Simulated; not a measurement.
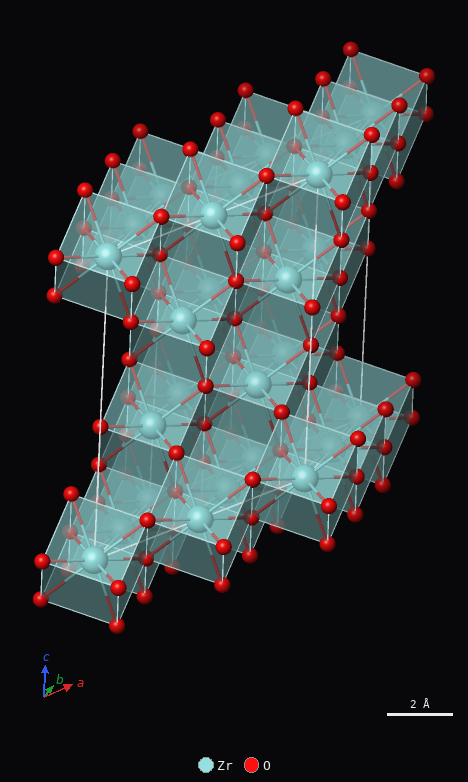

The structure (polyhedral view of the cell of the calculation, seen slightly off an axis; polyhedra are completed across the faces of the cell). An atom can appear more than once, as a periodic image.

**Single-point calculation, with input and output: ZrO2 (part 1 of 2)**

- system: ZrO2 (Fm-3m, 36 atoms in the cell)
- method: DFT PBE, scalar-relativistic, plane waves, PAW, no spin polarisation

The structure derives from an entry of the Crystallography Open Database.

### Input file
```yaml
crystal:
  lattice:
    - [-5.07, 5.07, 0.0]
    - [0.0, 5.07, 5.07]
    - [2.535, 7.605, -5.07]
  atoms:
    - { symbol: Zr, position: [0.0, 0.0, 0.0] }
    - { symbol: Zr, position: [0.666667, 0.333333, 0.333333] }
    - { symbol: Zr, position: [0.333333, 0.666667, 0.666667] }
    - { symbol: Zr, position: [0.5, 0.5, 0.0] }
    - { symbol: Zr, position: [0.166667, 0.833333, 0.333333] }
    - { symbol: Zr, position: [0.833333, 0.166667, 0.666667] }
    - { symbol: Zr, position: [0.0, 0.5, 0.0] }
    - { symbol: Zr, position: [0.666667, 0.833333, 0.333333] }
    - { symbol: Zr, position: [0.333333, 0.166667, 0.666667] }
    - { symbol: Zr, position: [0.5, 0.0, 0.0] }
    - { symbol: Zr, position: [0.166667, 0.333333, 0.333333] }
    - { symbol: Zr, position: [0.833333, 0.666667, 0.666667] }
    - { symbol: O, position: [0.791667, 0.333333, 0.083333] }
    - { symbol: O, position: [0.458333, 0.666667, 0.416667] }
    - { symbol: O, position: [0.125, 0.0, 0.75] }
    - { symbol: O, position: [0.291667, 0.833333, 0.083333] }
    - { symbol: O, position: [0.958333, 0.166667, 0.416667] }
    - { symbol: O, position: [0.625, 0.5, 0.75] }
    - { symbol: O, position: [0.791667, 0.833333, 0.083333] }
    - { symbol: O, position: [0.458333, 0.166667, 0.416667] }
    - { symbol: O, position: [0.125, 0.5, 0.75] }
    - { symbol: O, position: [0.291667, 0.333333, 0.083333] }
    - { symbol: O, position: [0.958333, 0.666667, 0.416667] }
    - { symbol: O, position: [0.625, 0.0, 0.75] }
    - { symbol: O, position: [0.375, 0.0, 0.25] }
    - { symbol: O, position: [0.041667, 0.333333, 0.583333] }
    - { symbol: O, position: [0.708333, 0.666667, 0.916667] }
    - { symbol: O, position: [0.875, 0.5, 0.25] }
    - { symbol: O, position: [0.541667, 0.833333, 0.583333] }
    - { symbol: O, position: [0.208333, 0.166667, 0.916667] }
    - { symbol: O, position: [0.375, 0.5, 0.25] }
    - { symbol: O, position: [0.041667, 0.833333, 0.583333] }
    - { symbol: O, position: [0.708333, 0.166667, 0.916667] }
    - { symbol: O, position: [0.875, 0.0, 0.25] }
    - { symbol: O, position: [0.541667, 0.333333, 0.583333] }
    - { symbol: O, position: [0.208333, 0.666667, 0.916667] }
basis:
  ecutwfc: 420
  fft_grid_basis: typed
kpoints:
  mp_grid: { grid: [2, 2, 2] }
hamiltonian:
  xc: pbe
  pseudopotentials: { kind: paw }
scf:
  occupations: { method: gaussian, width: 0.05 }
output:
  forces: true
  stress: false
  eigenvalues: true
  bader: false
  write_density: true
  volumetric_format: npy
```

Command:
```bash
dft run input.yaml --threads 4 --pin off --max-ram 10240MiB --backend cpu --events-out ev --progress --plain --runs-dir out
```

### Output
```
Warning: the atoms were moved onto the symmetric positions of the space group found under crystal.symmetry.tolerance 1.0e-5 (fractional; no operation is sought that the atoms, as they stand in a round, miss by more than twice it, and no atom is moved by as much as it), and the run uses the moved positions. Before a round's move an operation carried an atom to 7.17e-6 Å from where it should land, the largest such distance. Atom 1 (counting from 0) moved farthest, by 3.59e-6 Å; the longest move in fractions of the cell, of whichever atom, is 0.05 of the tolerance, in 1 round. To run the atoms as typed, lower crystal.symmetry.tolerance until the operations that they miss are no longer found, or set crystal.symmetry.detect: false (a key that needs symmetry detection or time reversal refuses this as the deck is read). The positions used, in the order of the run's atom list: position: [0.0, 0.0, 0.0]; position: [0.6666666666666666, 0.33333333333333337, 0.3333333333333333]; position: [0.3333333333333333, 0.6666666666666666, 0.6666666666666666]; position: [0.5, 0.5, 0.0]; position: [0.16666666666666666, 0.8333333333333334, 0.3333333333333333]; position: [0.8333333333333334, 0.16666666666666666, 0.6666666666666666]; position: [0.0, 0.5, 0.0]; position: [0.6666666666666666, 0.8333333333333334, 0.3333333333333333]; position: [0.3333333333333333, 0.16666666666666666, 0.6666666666666666]; position: [0.5, 0.0, 0.0]; position: [0.16666666666666666, 0.33333333333333337, 0.3333333333333333]; position: [0.8333333333333334, 0.6666666666666666, 0.6666666666666666]; position: [0.7916666666666666, 0.33333333333333337, 0.08333333333333333]; position: [0.4583333333333333, 0.6666666666666666, 0.41666666666666663]; position: [0.125, 0.0, 0.75]; position: [0.2916666666666667, 0.8333333333333334, 0.08333333333333333]; position: [0.9583333333333333, 0.16666666666666666, 0.41666666666666663]; position: [0.625, 0.5, 0.75]; position: [0.7916666666666666, 0.8333333333333334, 0.08333333333333333]; position: [0.4583333333333333, 0.16666666666666666, 0.41666666666666663]; position: [0.125, 0.5, 0.75]; position: [0.2916666666666667, 0.33333333333333337, 0.08333333333333333]; position: [0.9583333333333333, 0.6666666666666666, 0.41666666666666663]; position: [0.625, 0.0, 0.75]; position: [0.375, 0.0, 0.25]; position: [0.04166666666666669, 0.33333333333333337, 0.5833333333333333]; position: [0.7083333333333334, 0.6666666666666666, 0.9166666666666666]; position: [0.875, 0.5, 0.25]; position: [0.5416666666666666, 0.8333333333333334, 0.5833333333333333]; position: [0.20833333333333331, 0.16666666666666666, 0.9166666666666666]; position: [0.375, 0.5, 0.25]; position: [0.04166666666666669, 0.8333333333333334, 0.5833333333333333]; position: [0.7083333333333334, 0.16666666666666666, 0.9166666666666666]; position: [0.875, 0.0, 0.25]; position: [0.5416666666666666, 0.33333333333333337, 0.5833333333333333]; position: [0.20833333333333331, 0.6666666666666666, 0.9166666666666666];
Engine: dft, aarch64-unknown-linux-gnu
Pseudopotentials: kind: paw
Pseudopotential: Zr, paw, valence charge 12, recommended cutoff 420 eV (normal), Zr.paw
Pseudopotential: O, paw, valence charge 6, recommended cutoff 420 eV (normal), O.paw
Functional definition: PBE
  parameter kappa = 0.804
  parameter beta = 0.06672455060314922
  exchange = pbe_x(kappa = kappa, mu = beta*pi^2/3)
  correlation = pbe_c(beta = beta)
Crystal: 36 atoms, lattice volume = 390.972 Å³
Basis set: ecut = 420 eV, 7567 PW (Γ), exchange–correlation on 96×96×128 points (8 copies of the dense FFT grid, shifted against one another)
Bands: 180, of which v1, the nominal top of the filled ones, is band 144 counted from 1 (143 counted from 0)
Symmetry: 48 space group operations
Space group: Fm-3m (ITA 225), of the structure as read, at distance tolerance 7.3e-5 Å
k-points: 6 of 8
Non-local potential: Zr, projectors of the file, l = 0: 3, l = 1: 2, l = 2: 2, l = 3: 2
Non-local potential: O, projectors of the file, l = 0: 2, l = 1: 2, l = 2: 1
PAW form: soft (Blöchl's): semilocal exchange-correlation on the pseudo side does not see the compensation charge
PAW one-centre angular grid: Zr, 590 points (default); XC on 64 Gauss nodes
PAW one-centre angular grid: O, 110 points (default); XC on 64 Gauss nodes
Initial density: superposition of atomic densities (neutral atoms: chi_scale 0, normalization atom), corrected by the library's trained network
Initial wavefunctions: pseudopotential atomic-orbital guess
Functional: x = pbe(κ = 0.804, μ = 0.2195149727645171), c = pbe(β = 0.06672455060314922)
SCF iter   1: F=—  HF=-63885.623208 eV  |F-HF|=—  |Δ(HF+E_count)|=         —  Δρ=2.20e-3  dr2=1.21e-2  ethr=1.77e-3  ⟨swp⟩=5.2  Hψ=4053  notcnv=0  defer=24
preconditioner: auto → Resta (q_TF=auto, 2.593 Å⁻¹)  ε∞=4.3  [insulator: Δε(μ)=3.425 eV  Ē_g=16.691 eV  σ=0.050 eV  W_gap=1.00  n_scr=108 (ndim 8)  ℏωp=30.5 eV  f_vac=0.023  D(μ)=0.00/eV (n_scr^D=0)  ε∞_Penn≈4.3]
SCF iter   2: F=—  HF=-63885.619957 eV  |F-HF|=—  |Δ(HF+E_count)|=   3.25e-3  Δρ=8.91e-4  dr2=9.75e-4  ethr=4.20e-6  ⟨swp⟩=2.0  Hψ=2106  notcnv=0  defer=34
SCF iter   3: F=—  HF=-63885.620694 eV  |F-HF|=—  |Δ(HF+E_count)|=   7.38e-4  Δρ=4.64e-4  dr2=2.21e-4  ethr=3.39e-7  ⟨swp⟩=2.0  Hψ=1490  notcnv=0
automatic band count: iteration 3 solves 166 bands in place of 180: the levels show a gap, and the empty bands left out lie too high to hold charge; the band table lists the bands solved (type scf.n_extra_bands for more)
SCF iter   4: F=—  HF=-63885.621178 eV  |F-HF|=—  |Δ(HF+E_count)|=   4.83e-4  Δρ=1.73e-4  dr2=3.33e-5  ethr=7.68e-8  ⟨swp⟩=2.7  Hψ=2050  notcnv=0
SCF iter   5: F=—  HF=-63885.622009 eV  |F-HF|=—  |Δ(HF+E_count)|=   8.31e-4  Δρ=3.20e-5  dr2=1.48e-6  ethr=1.16e-8  ⟨swp⟩=2.0  Hψ=1779  notcnv=0
SCF iter   6: F=-63885.622012 eV  HF=-63885.622012 eV  |F-HF|=3.43e-8  |Δ(HF+E_count)|=   3.17e-6  Δρ=3.08e-6  dr2=3.14e-8  ethr=3.47e-11  ⟨swp⟩=7.2  Hψ=4740  notcnv=0
SCF 1 converged in 6 iterations: F = -63885.622012 eV  dr2 = 3.14e-8
  greatest PAW one-centre occupation: 0.995 electrons in one spin orbital (limit 2), on the Zr atom at site 11 (counted from 0), in its partial waves of l = 0
SCF converged after 6 iterations
Free energy (F): -63885.622012 eV
Harris-Foulkes:  -63885.622012 eV  (|F-HF|=3.43e-8)
Internal energy: -63885.622012 eV  (E = F + TS)
E sigma→0 (E₀):  -63885.622012 eV
Fermi energy:    14.042053 eV
--- Per-component energies (eV) ---
  E_band       = -675.028031
  E_kinetic    = 8269.287004
  E_local      = -13571.268379  (includes V_loc(G=0)·N_el)
  E_nonlocal   = 2054.268931
  E_hartree    = 4487.540425
  E_xc         = -3749.005877
  E_vxc        = -4601.554240  (∫ρ·V_xc dr)
  E_paw        = -39227.489279  (= ΣΔE_a)
  E_vpaw       = -1800.916932  (= ΣTr[D̂ρ^β])
  E_aug_tail   = 0.060684  (compensation charges beyond the density's cutoff)
  E_ewald      = -22149.015522
  E_smearing   = -0.000000  (= −TS)
  E_closure    = 0.000000  (closes the sum)
  Σ components = -63885.622012   (vs F -63885.622012, Δ=0.00e0)
--- Forces (eV/Å), atoms counted from 1 ---
  atom   1  Zr    -0.00000000     0.00000000     0.00000000
  atom   2  Zr     0.00000000    -0.00000000     0.00000000
  atom   3  Zr    -0.00000000     0.00000000     0.00000000
  atom   4  Zr     0.00000000    -0.00000000    -0.00000000
  atom   5  Zr    -0.00000000    -0.00000000     0.00000000
  atom   6  Zr     0.00000000    -0.00000000    -0.00000000
  atom   7  Zr    -0.00000000    -0.00000000     0.00000000
  atom   8  Zr     0.00000000    -0.00000000     0.00000000
  atom   9  Zr    -0.00000000     0.00000000     0.00000000
  atom  10  Zr     0.00000000    -0.00000000    -0.00000000
  atom  11  Zr    -0.00000000    -0.00000000     0.00000000
  atom  12  Zr     0.00000000     0.00000000     0.00000000
  atom  13  O     -0.00077041    -0.00077041     0.00063220
  atom  14  O     -0.00077041    -0.00077041     0.00063220
  atom  15  O     -0.00077041    -0.00077041     0.00063220
  atom  16  O     -0.00077041    -0.00077041     0.00063220
  atom  17  O     -0.00077041    -0.00077041     0.00063220
  atom  18  O     -0.00077041    -0.00077041     0.00063220
  atom  19  O     -0.00077041    -0.00077041     0.00063220
  atom  20  O     -0.00077041    -0.00077041     0.00063220
  atom  21  O     -0.00077041    -0.00077041     0.00063220
  atom  22  O     -0.00077041    -0.00077041     0.00063220
  atom  23  O     -0.00077041    -0.00077041     0.00063220
  atom  24  O     -0.00077041    -0.00077041     0.00063220
  atom  25  O      0.00077041     0.00077041    -0.00063220
  atom  26  O      0.00077041     0.00077041    -0.00063220
  atom  27  O      0.00077041     0.00077041    -0.00063220
  atom  28  O      0.00077041     0.00077041    -0.00063220
  atom  29  O      0.00077041     0.00077041    -0.00063220
  atom  30  O      0.00077041     0.00077041    -0.00063220
  atom  31  O      0.00077041     0.00077041    -0.00063220
  atom  32  O      0.00077041     0.00077041    -0.00063220
  atom  33  O      0.00077041     0.00077041    -0.00063220
  atom  34  O      0.00077041     0.00077041    -0.00063220
  atom  35  O      0.00077041     0.00077041    -0.00063220
  atom  36  O      0.00077041     0.00077041    -0.00063220
  max |Σ_I F_I| component: 4.88e-18 eV/Å
--- Band table (eV; the first three rows and the last of 6) ---
```

Run time: the run behind this (36 atoms in its input) took 5 s on 4 threads of Arm Neoverse V2, with a peak memory of 1.7 GiB. The host was shared, and the program was a development build.
